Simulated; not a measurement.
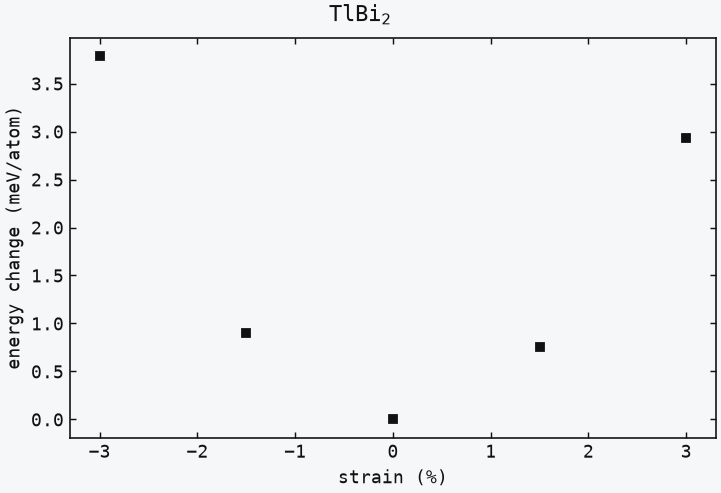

Plotted: energy change against strain for TlBi₂, space group P6/mmm (No. 191).

Starting cell:
```yaml
crystal:
  lattice:
    - [5.65024, 0.00000, 0.00000]
    - [-2.82512, 4.89325, 0.00000]
    - [0.00000, 0.00000, 3.32125]
  atoms:
    - { symbol: Tl, position: [0.00000, 0.00000, 0.00000] }
    - { symbol: Bi, position: [0.66667, 0.33333, 0.50000] }
    - { symbol: Bi, position: [0.33333, 0.66667, 0.50000] }
```

Method: energy, stress and cell of a relaxed crystal along a series of strains, atoms and what the cell freedom names relaxed within the symmetry; plane waves with PAW datasets, Γ-centred k mesh; energies extrapolated to zero smearing. Level: PBEsol, no spin polarisation.

wave cutoff 420 eV; k mesh 9×9×12; occupations Gaussian; smearing width 0.1 eV; strain kind uniaxial along a; cell freedom lengths b and c free, angles held.

**Is the starting structure at a minimum along this coordinate?**

Yes: the energy rises on both sides of the starting structure, which is therefore a minimum along this path.

**Is there a gap?**

No, the levels on the k mesh show a metal at every point.

Wall-clock times with 3 atoms in the input: PBEsol single point, 12 s; PBEsol cell relaxation (4 runs), 2 min each. They ran on one thread (processor not recorded). This isn't a like-for-like benchmark. The program was a development build.
